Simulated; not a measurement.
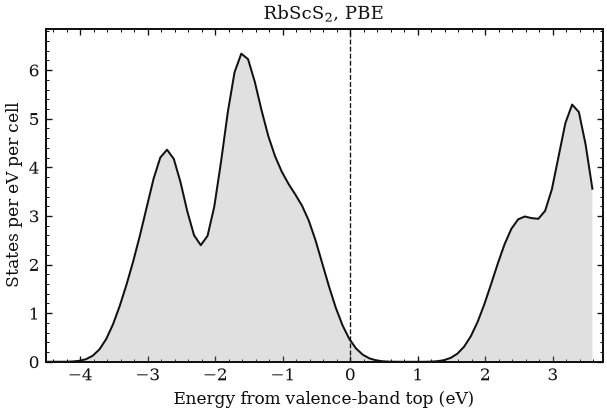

Density of states. Energies are counted from the top of the valence band. The DOS curve is built from the levels of the k mesh with Gaussians 0.55 eV wide, which also blur the band edges; ripples of that width can come from the mesh.

This input was run:

```
crystal:
  lattice:
    - [1.9254751245, 1.1116735814, 7.5841335532]
    - [-1.9254751245, 1.1116735814, 7.5841335532]
    - [0.0, -2.2233471629, 7.5841335532]
  atoms:
    - { symbol: Rb, position: [0.0, 0.0, 0.0] }
    - { symbol: Sc, position: [0.5, 0.5, 0.5] }
    - { symbol: S, position: [0.2277767431, 0.2277767431, 0.2277767431] }
    - { symbol: S, position: [0.7722232569, 0.7722232569, 0.7722232569] }
kpoints:
  mp_grid: { grid: [8, 8, 8] }
  band_path:
    path:
      - [[0.0, 0.0, 0.0], [0.5, 0.5, 0.5], [0.8190097603092, 0.1809902396908, 0.5]]
      - [[0.5, -0.1809902396908, 0.1809902396908], [0.5, -1.823107180424e-16, 3.970191274975e-17], [0.0, 0.0, 0.0], [0.3404951198454, -0.3404951198454, -2.566956824723e-17]]
      - [[0.6595048801546, -1.570062159686e-16, 0.3404951198454], [0.5, -4.287773234125e-17, 0.5], [0.0, 0.0, 0.0]]
    npoints: 10
hamiltonian:
  xc: pbe
scf:
  occupations: { method: fermi_dirac, width: 0.02 }
  n_extra_bands: 5
output:
  forces: true
  stress: true
  eigenvalues: true
```

System: RbScS2, space group R-3m (No. 166), 4 atoms in the primitive cell, relaxed with r2SCAN.

Computed with an electronic-structure code: PBE, built-in PAW set, no spin polarisation, no spin-orbit coupling, 8×8×8 k mesh, 420 eV cutoff, Fermi-Dirac smearing of 0.02 eV.

Metal or insulator, going by the density of states?

Answer. There is a gap; over the k points computed it is 1.76 eV (indirect; the smallest direct gap on the k mesh is 2.48 eV).

Where is the tallest peak of the filled states in the window?

Answer. Within the window shown, the tallest peak of the filled states lies 1.6 eV under the valence-band top, at about 6.3 states per eV and cell.

LDA, GGA and most meta-GGA functionals understate gaps.

Run time: the PBE band structure behind this (4 atoms in its input) took 10 s on 2 threads of Arm Neoverse N1. Command: `dft run input.yaml --threads 2 --pin off --max-ram 2211MiB --backend cpu --events-out ev --progress --plain --runs-dir out`. The host was shared with other jobs. The program was a development build.
